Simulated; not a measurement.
System: InSe.

```cif
data_structure
_symmetry_space_group_name_H-M 'P 1'
_symmetry_Int_Tables_number 1
_cell_length_a 4.0888
_cell_length_b 4.0888
_cell_length_c 27.6048
_cell_angle_alpha 90.000
_cell_angle_beta 90.000
_cell_angle_gamma 120.000
_cell_volume 399.67
loop_
_atom_site_label
_atom_site_type_symbol
_atom_site_fract_x
_atom_site_fract_y
_atom_site_fract_z
_atom_site_occupancy
In1 In 0.00000 0.00000 0.00492 1
In2 In 0.66667 0.33333 0.33825 1
In3 In 0.33333 0.66667 0.67158 1
In4 In 0.00000 0.00000 0.10727 1
In5 In 0.66667 0.33333 0.44060 1
In6 In 0.33333 0.66667 0.77393 1
Se1 Se 0.33333 0.66667 0.29216 1
Se2 Se 0.00000 0.00000 0.62549 1
Se3 Se 0.66667 0.33333 0.95882 1
Se4 Se 0.66667 0.33333 0.15336 1
Se5 Se 0.33333 0.66667 0.48669 1
Se6 Se 0.00000 0.00000 0.82003 1
```

Space group R3m; a structure taken from a database or generated by program, which may or may not match a known phase.

Theory: DFT PBE, scalar-relativistic, plane waves, PAW.

**Predict the valence pseudo-density and electron localisation function between the atoms.**

In–In (2.83 Å): the density is about 0.32 e/Å³ at the midpoint; the ELF reaches about 0.60 near the midpoint.

**Does the calculation give a band gap?**

It is gapped, with a Kohn–Sham gap of 0.70 eV at the computed k-points, an upper bound to the gap of this method.

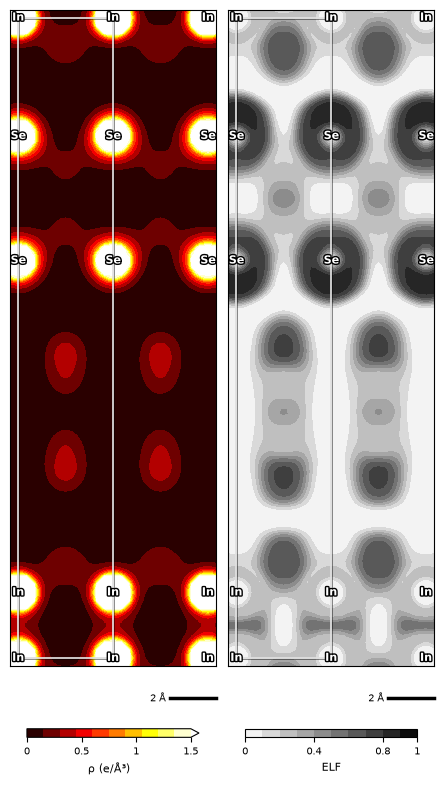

Computed valence pseudo-density and electron localisation function on the (010) plane of the conventional cell, in this order. 

Core electrons are frozen (PAW), and the valence fields are smoothed inside the atomic spheres.

Time and hardware: a run of the PBE cell relaxation behind this (4 atoms in its input) took 3.2 min of wall time on one thread of Intel Xeon Platinum 8375C (Ice Lake), with a peak memory of 0.9 GiB. Launch command: `dft run input.yaml --threads 1 --pin off --max-ram 2560MiB --backend cpu --events-out ev --progress --plain --runs-dir out`. The host was shared, so the time is rough. The program was a development build.
